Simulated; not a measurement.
## Single-point calculation, with input and output: Zr$_{15}$PO$_{32}$ (part 3 of 3)

Zr$_{15}$PO$_{32}$ (defect cell, 48 atoms in the cell); DFT PBE, scalar-relativistic, plane waves, PAW, spin-polarised; cutoff 420 eV, 2×2×2 k-mesh, Gaussian smearing of 0.05 eV, collinear spins. The structure derives from an entry of the Crystallography Open Database.

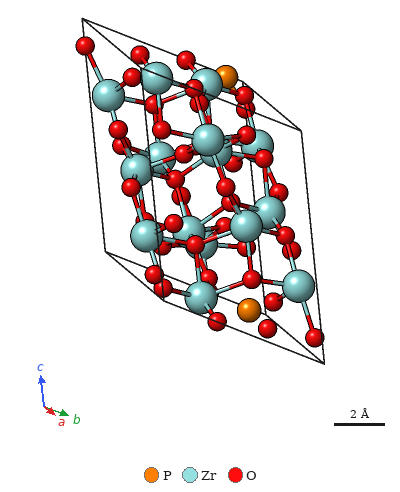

*The input geometry (ball-and-stick view of the cell of the calculation, seen slightly off an axis).*

**The input**
```yaml
crystal:
  lattice:
    - [4.300938, -5.2023, 5.255159]
    - [-4.300938, -5.2023, -5.255159]
    - [5.996462, 5.2023, -5.255159]
  atoms:
    - { symbol: P, position: [0.0410953592, 0.8802121871, -0.0049383299], spin: 0.13 }
    - { symbol: Zr, position: [0.1133932232, 0.3729188906, 0.526512002] }
    - { symbol: Zr, position: [0.616852039, 0.3772260171, 0.0353829748] }
    - { symbol: Zr, position: [0.6156635181, 0.8721654455, 0.5349279782] }
    - { symbol: Zr, position: [0.5814733275, 0.5794401239, 0.7115979185] }
    - { symbol: Zr, position: [0.5816809362, 0.0768306049, 0.2115945818] }
    - { symbol: Zr, position: [0.0983052029, 0.0865626036, 0.7135026182] }
    - { symbol: Zr, position: [0.0951471077, 0.5943790054, 0.2146504362] }
    - { symbol: Zr, position: [0.3859193376, 0.1237600495, 0.4643575961] }
    - { symbol: Zr, position: [0.3814512291, 0.6287797915, 0.9675694972] }
    - { symbol: Zr, position: [0.8824373231, 0.6225857539, 0.4646105989] }
    - { symbol: Zr, position: [0.8749408811, 0.1390323329, 0.9659760227] }
    - { symbol: Zr, position: [0.9201421233, 0.4172902444, 0.7869509085] }
    - { symbol: Zr, position: [0.9117245988, 0.9130852912, 0.292012551] }
    - { symbol: Zr, position: [0.4072129265, 0.9120219889, 0.7859090435] }
    - { symbol: Zr, position: [0.4099014284, 0.4125488031, 0.2822459639] }
    - { symbol: O, position: [0.3577651015, 0.8778662864, 0.982635474], spin: 0.2 }
    - { symbol: O, position: [0.3457482363, 0.379990284, 0.4859801415] }
    - { symbol: O, position: [0.8443410689, 0.3859711896, 0.9829144386] }
    - { symbol: O, position: [0.8477877649, 0.8823455869, 0.4865536445] }
    - { symbol: O, position: [0.1486324475, 0.8651879275, 0.2835581474], spin: 0.2 }
    - { symbol: O, position: [0.1480927695, 0.3592017884, 0.7586969503] }
    - { symbol: O, position: [0.6507244642, 0.3612691484, 0.2649105986] }
    - { symbol: O, position: [0.6511616775, 0.8607699404, 0.7699253633] }
    - { symbol: O, position: [0.1566799904, 0.1206157288, 0.5210761438] }
    - { symbol: O, position: [0.15597051, 0.5924843174, 0.0142969167] }
    - { symbol: O, position: [0.6554294748, 0.617215551, 0.5166976653] }
    - { symbol: O, position: [0.6564060959, 0.1227480845, 0.015718856] }
    - { symbol: O, position: [0.3674674977, 0.1487228321, 0.2466259232], spin: 0.2 }
    - { symbol: O, position: [0.3512513684, 0.6354371025, 0.7291145852] }
    - { symbol: O, position: [0.8483798291, 0.6364116269, 0.2325061652] }
    - { symbol: O, position: [0.8662231433, 0.1418255682, 0.7438829387] }
    - { symbol: O, position: [0.8879058349, 0.6813697104, 0.8721308218], spin: 0.06 }
    - { symbol: O, position: [0.8718241706, 0.1579298605, 0.3480105846] }
    - { symbol: O, position: [0.3648816818, 0.1602637704, 0.8680921198] }
    - { symbol: O, position: [0.3695026254, 0.6619492695, 0.3647392519] }
    - { symbol: O, position: [0.554087953, 0.5117284523, 0.8905792978] }
    - { symbol: O, position: [0.5619929801, 0.013013197, 0.3976143652] }
    - { symbol: O, position: [0.0397159385, -0.0120436797, 0.8870285214], spin: 0.07 }
    - { symbol: O, position: [0.050976808, 0.5096163477, 0.3862619855] }
    - { symbol: O, position: [0.64022037, 0.3491985878, 0.6488697085] }
    - { symbol: O, position: [0.6356949491, 0.8354732214, 0.1448218262] }
    - { symbol: O, position: [0.133069841, 0.8397429661, 0.6365266403] }
    - { symbol: O, position: [0.1277263906, 0.3280359751, 0.1400418737] }
    - { symbol: O, position: [0.9498698816, 0.4919131937, 0.6102653876] }
    - { symbol: O, position: [0.9466452574, 0.973012483, 0.0942468956], spin: 0.06 }
    - { symbol: O, position: [0.4623260434, 1.0014913498, 0.6213130886] }
    - { symbol: O, position: [0.4504665008, 0.4925375903, 0.1125444997] }
magnetization:
  spin_polarized: true
basis:
  ecutwfc: 420
  fft_grid_basis: typed
kpoints:
  mp_grid: { grid: [2, 2, 2] }
hamiltonian:
  xc: pbe
  pseudopotentials: { kind: paw }
scf:
  occupations: { method: gaussian, width: 0.05 }
output:
  forces: true
  stress: false
  eigenvalues: true
  bader: true
  write_density: true
  volumetric_format: npy
  populations: true
```

Launch command:
```bash
dft run input.yaml --threads 4 --pin off --max-ram 10240MiB --backend cpu --events-out ev --progress --plain --runs-dir out
```

**Key numbers**

```json
{"quantity": "outcome", "value": "converged"}
{"quantity": "electrons treated", "value": "377"}
{"quantity": "free energy", "value": "−81749.4195 eV"}
{"quantity": "Fermi energy", "value": "11.492 eV"}
{"quantity": "gap on the k-point mesh", "value": "1.03 eV"}
{"quantity": "net moment of the cell", "value": "1.00 μB"}
{"quantity": "integrated absolute moment", "value": "1.05 μB"}
{"quantity": "largest force (length of the vector)", "value": "0.005 eV/Å"}
{"quantity": "hardware", "value": "4 threads of Intel Xeon (Sapphire Rapids), 32 GiB of memory available, shared host"}
{"quantity": "wall time", "value": "2.6 min (CPU time 10 min)"}
{"quantity": "peak memory", "value": "3.7 GiB"}
```
